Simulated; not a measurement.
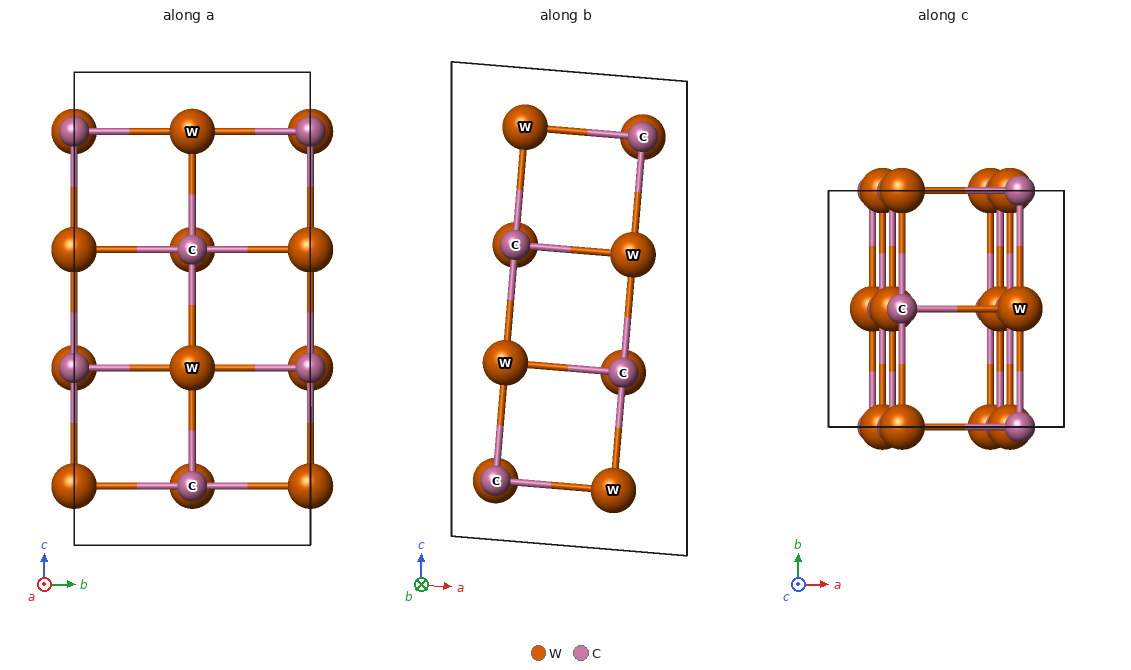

The crystal in a ball-and-stick representation, seen along the a axis, along the b axis and along the c axis. The outline marks the conventional unit cell.

Size of the cell: a = 4.35 Å, b = 4.35 Å, c = 8.72 Å, α = 90.00°, β = 94.76°, γ = 90.00°.

The composition is WC.

**Which of the Bravais lattices applies?**

Base-centred monoclinic.

**Determine the space group.**

C2/m (No. 12), with W on 4i, W on 4i, C on 4i and C on 4i.

**Is the bonded network molecular, chain-like, layered or three-dimensional?**

The bonds build a three-dimensional framework.

The model was built from a structure listed in the Materials Project. The cell was then strained or its atoms displaced on purpose. It went into a calculation with the program.

At this level of theory the cell isn't at rest (force components up to 1.8 eV/Å), so its distances can differ from those at equilibrium, the more so the softer the solid.

The PBEsol single point behind this (8 atoms in its input) took 87 s of wall time on 2 threads of Arm Neoverse V2, with a peak memory of 1.6 GiB. The host was shared, and the program was a development build.
